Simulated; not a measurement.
System WS2 (space group P6_3/mmc, No. 194); source of the atomic positions: coordinates from a relaxation at fixed volume with DFT PBE+D3(BJ), scalar-relativistic, plane waves, PAW.

Space group P6_3/mmc (No. 194). a = 3.071 Å, b = 3.071 Å, c = 11.266 Å, α = 90.00°, β = 90.00°, γ = 120.00°
```
atom  site  symmetry       x       y       z
   W    2d      -6m2  0.3333  0.6667  0.7500
   S    4f       3m.  0.3333  0.6667  0.1096
```

Describe the stacking along c, with columns A (0, 0), B (1/3, 2/3), C (2/3, 1/3) of the hexagonal mesh.

S(B) – W(C) – S(B) – S(C) – W(B) – S(C) (six layers in 11.27 Å).

S layers alone: BBCC, a sequence in which some neighbouring layers lie directly above each other.

W: two trigonal-prismatic sites (per hexagonal cell). Two of the four gaps between S layers are empty, 2.47 Å wide.

Polytype symbol 2H, the symbol of a layered MX2 polytype (number of slabs in the repeat and lattice).

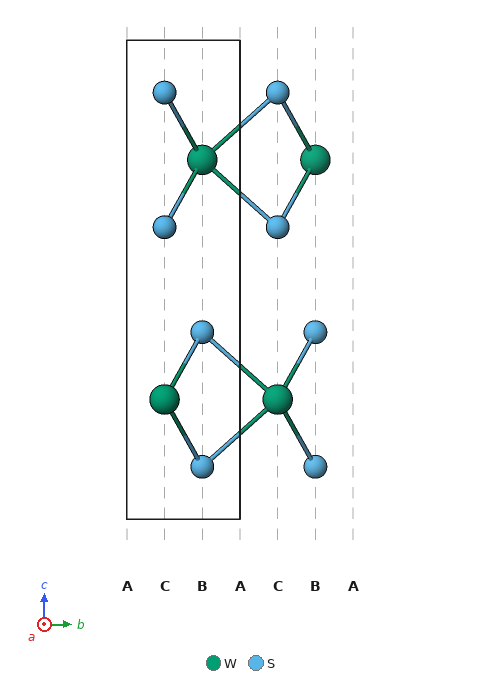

Projection along an edge of the hexagonal mesh, stacking direction c upwards. The dashed lines mark the three columns A (0, 0), B (1/3, 2/3) and C (2/3, 1/3). The sequence starts with the first layer at or above the cell's origin.

A run of the PBE+D3(BJ) fixed-volume relaxation behind this (6 atoms in its input) took 39 s on one thread of Arm Neoverse V2, with a peak memory of 0.44 GiB. The command was `dft run input.yaml --threads 1 --pin off --max-ram 2560MiB --backend cpu --events-out ev --progress --plain --runs-dir out`. The host was shared with other jobs. The program was a development build.
